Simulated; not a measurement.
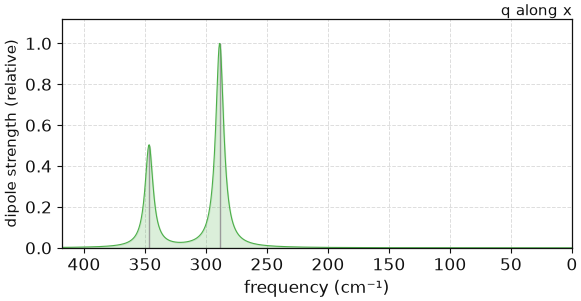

The plot gives the computed polar optical modes, transverse and longitudinal, approaching the zone centre along x. Lines are broadened by Lorentzians of 8 cm⁻¹ full width; the spectrum is scaled to its strongest line.

How it was computed, with an electronic-structure code: optical phonons of an insulator on the approach to the zone centre along x, y and z with the field of polar modes, imaginary frequencies are negative; plane waves with PAW datasets. Level: PBEsol, no spin polarisation.

Q: For which of these solids was it computed?
A. GaN, F-43m (No. 216), 11.6 Å³/atom
B. AlN, F-43m (No. 216), 10.4 Å³/atom
C. ZnS, F-43m (No. 216), 18.8 Å³/atom

A: C, ZnS: strongest line at 288.7, highest clear line at 346.6 cm⁻¹. The others give: GaN, strongest line at 520.9, highest clear line at 694.5 cm⁻¹; AlN, strongest line at 653.1, highest clear line at 885.6 cm⁻¹.

For GaN, limits of the calculation: response not fully shown to be converged on the k mesh.

Cost: 3 timed runs behind this (PBEsol phonon) took 13 to 91 s of wall time each, on one thread of various AMD EPYC and Intel Xeon processors. The hosts were shared, and the program was a development build.
